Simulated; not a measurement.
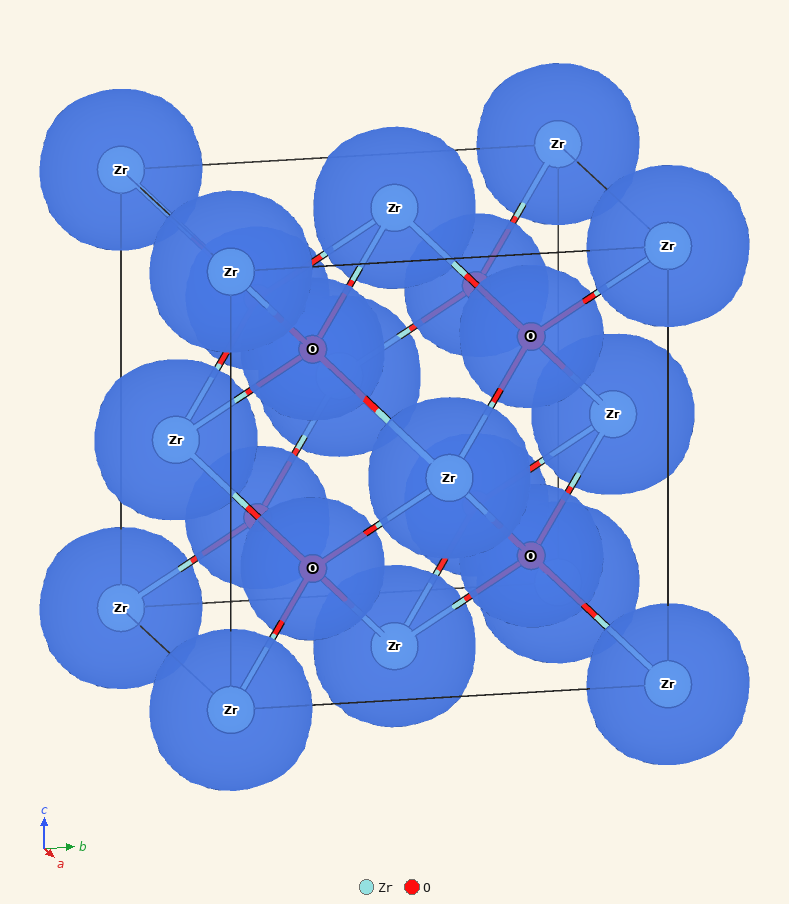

The picture shows: ZrO2. Isosurface of the valence charge density (pseudo) at 0.8 e/Å³ (blue), seen slightly off an axis. Sticks mark near contacts.

Space group Fm-3m; a cell that goes back to a database of computed crystals (as listed there, or changed since), not necessarily the ambient phase.

Theory: Kohn-Sham DFT of a periodic cell, HSE06, built-in PAW.

In a PAW calculation such maps are meaningful between the atoms, not at the nuclei.

```yaml
crystal:
  lattice:
    - [5.06977, 0.00000, 0.00000]
    - [0.00000, 5.06977, 0.00000]
    - [0.00000, 0.00000, 5.06977]
  atoms:
    - { symbol: Zr, position: [0.00000, 0.00000, 0.00000] }
    - { symbol: Zr, position: [0.50000, 0.50000, 0.00000] }
    - { symbol: Zr, position: [0.50000, 0.00000, 0.50000] }
    - { symbol: Zr, position: [0.00000, 0.50000, 0.50000] }
    - { symbol: O, position: [0.75000, 0.25000, 0.25000] }
    - { symbol: O, position: [0.25000, 0.75000, 0.25000] }
    - { symbol: O, position: [0.25000, 0.25000, 0.75000] }
    - { symbol: O, position: [0.75000, 0.75000, 0.75000] }
    - { symbol: O, position: [0.25000, 0.25000, 0.25000] }
    - { symbol: O, position: [0.75000, 0.75000, 0.25000] }
    - { symbol: O, position: [0.75000, 0.25000, 0.75000] }
    - { symbol: O, position: [0.25000, 0.75000, 0.75000] }
```

How is the density connected at this value?

At this value the density breaks into separate islands; it holds about 70 % of the electrons treated as valence (semicore included). It bridges none of the near contacts. It is pinched off along the shortest Zr–O (2.20 Å) contacts. On the grid the lowest density along these lines, outside the cores, is 0.53 e/Å³ (Zr–O, 2.20 Å).

Cost: the HSE06 cell relaxation behind this (3 atoms in its input) took 39 s of wall time on 2 threads of Intel Xeon Platinum 8581C (Emerald Rapids), with a peak memory of 0.86 GiB. Launch command: `dft run input.yaml --threads 2 --pin off --max-ram 5632MiB --backend cpu --events-out ev --progress --plain --runs-dir out`. The host was shared with other jobs. The program was a development build.
